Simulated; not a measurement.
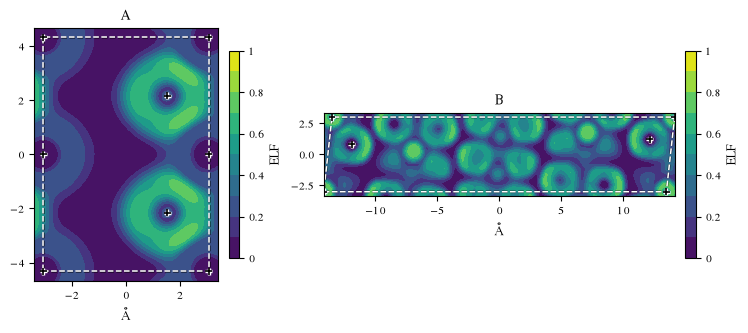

The ELF of 2 systems, each on a plane through atoms (crosses mark nuclei in the plane).

The calculation used DFT PBE+D3(BJ), scalar-relativistic, plane waves, PAW.

System 1: Te$_{2}$Mo, the (111) plane of the calculation cell. Space group P6₃/mmc; a cell that goes back to a database of computed crystals (as listed there, or changed since), not necessarily the ambient phase; computed without spin polarisation.

System 2: InAs, the (110) plane of the conventional cell. Space group F-43m.

```xyz
8
Lattice="6.1121 0.0000 0.0000 0.0000 0.0000 -6.1121 0.0000 6.1121 0.0000" Properties=species:S:1:pos:R:3 pbc="T T T"
In    3.0561    0.0000   -3.0561
In    0.0000    3.0561   -3.0561
In    0.0000    0.0000    0.0000
In    3.0561    3.0561    0.0000
As    4.5841    1.5280   -4.5841
As    1.5280    4.5841   -4.5841
As    1.5280    1.5280   -1.5280
As    4.5841    4.5841   -1.5280
```

Which map belongs to which system?

Panel A is system 2, InAs: the plane holds In and As. In–As (2.65 Å): the ELF peaks at about 0.75 between the atoms. Panel B is system 1, Te$_{2}$Mo: the plane holds Te and Mo. Te–Mo (2.72 Å): the ELF is about 0.55 at the midpoint.

Timing: of two timed runs behind this (PBE+D3(BJ) cell relaxation; inputs of 2 to 12 atoms), the shorter needed 4.5 s of wall time and the longer 20 min, on 2 to 8 threads of AMD EPYC 7R43 (Zen 3) or Intel Xeon 6975P-C (Granite Rapids). The hosts were shared, and the program was a development build.
